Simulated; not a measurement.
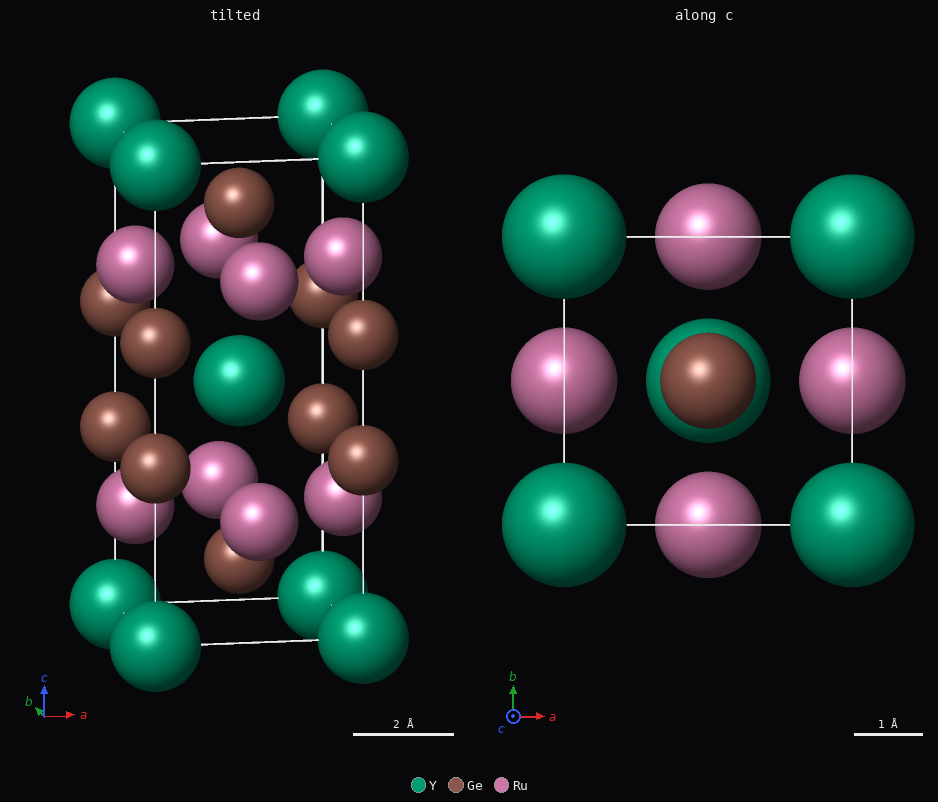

The image is a spheres-only drawing of a crystal, viewed slightly off an axis and along the c axis. Atoms at the boundary of the conventional unit cell (the box) are drawn once for each face, edge or corner they touch.

YGe2Ru2, ThCr₂Si₂ type, space group I4/mmm (No. 139), a = 4.262 Å, b = 4.262 Å, c = 9.892 Å, α = 90.00°, β = 90.00°, γ = 90.00°. It goes back to a structure as deposited in the Crystallography Open Database. Earlier steps of the study may have refined or changed the cell and positions. An electronic-structure calculation with the program was run on it.

This one geometry was computed with an electronic-structure code (DFT, plane waves, PAW) at three levels of theory: r2SCAN, PBE and LDA.

### Which level gives the highest pressure at this volume, and what does that say about its equilibrium volume?

Highest: PBE (0.0 GPa), which points to the largest equilibrium volume. Lowest, with the smallest volume: LDA (-9.0 GPa). Levels within 0.5 GPa of each other can't be told apart.

### How does the band gap change with the level of theory?

All levels give a metal.

### Collect the results in a table.

| level | cutoff (eV) | k-mesh of the run's cell | gap (eV) | pressure (GPa) |
| --- | --- | --- | --- | --- |
| r2SCAN | 500 | 12×12×12 | metal | -3.1 |
| PBE | 420 | 12×12×12 | metal | 0.0 |
| LDA | 420 | 12×12×12 | metal | -9.0 |

Gaps are taken on the k-mesh, the band path or extra points of each run.

Wall-clock times with 5 atoms in the input: LDA single point, 6.8 min; PBE single point, 6.8 min; r2SCAN single point, 11 min. They ran on one thread of Intel Xeon at 2.5 GHz (Skylake/Cascade Lake). Launch command: `dft run input.yaml --threads 1 --pin off --max-ram 2560MiB --backend cpu --events-out ev --progress --plain --runs-dir out`. The times give a sense of scale, and aren't a controlled comparison. The hosts were shared, and the program was a development build.
